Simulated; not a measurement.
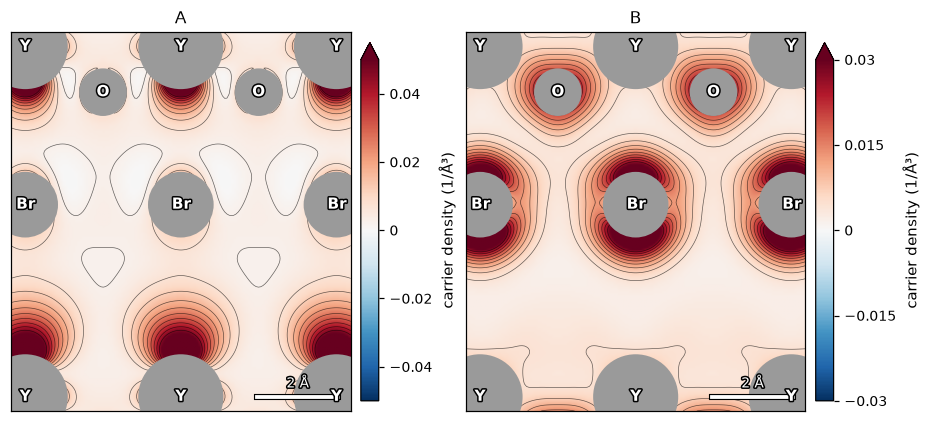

YBrO, doped once with holes and once with electrons (0.25 e in the calculation's cell of 6 atoms, uniform background, atoms fixed). Each panel shows the carrier's density (positive where it sits) on the (010) plane of the conventional cell; grey discs cover the cores. Cores are masked to 1.0 Å (Y), 0.8 Å (Br) and 0.6 Å (O).

Space group P4/nmm. The cell comes from a database of computed structures, not from a measurement.

Method: DFT PBE, scalar-relativistic, plane waves, PAW.

> Which panel shows the hole and which the electron?

A is the electron: outside the cores it is densest at the edge of the masked core of Y; it divides as Br about 50 %, Y about 35 % and O about 10 %. B is the hole: outside the cores it is densest at the edge of the masked core of Br; it divides as Br about 65 %, O about 20 % and Y about 15 %. Shares are sums over atomic cells sized by the Bader volumes, which fill 20 % (Y), 60 % (Br) and 20 % (O) of the cell, so only an excess over these marks a preference; they are shares of the net change, screening included, and the band-edge orbitals themselves can be more concentrated.

Run times: 20 s (electron) and 19 s (hole), on 2 threads of Arm Neoverse V2 (shared host).
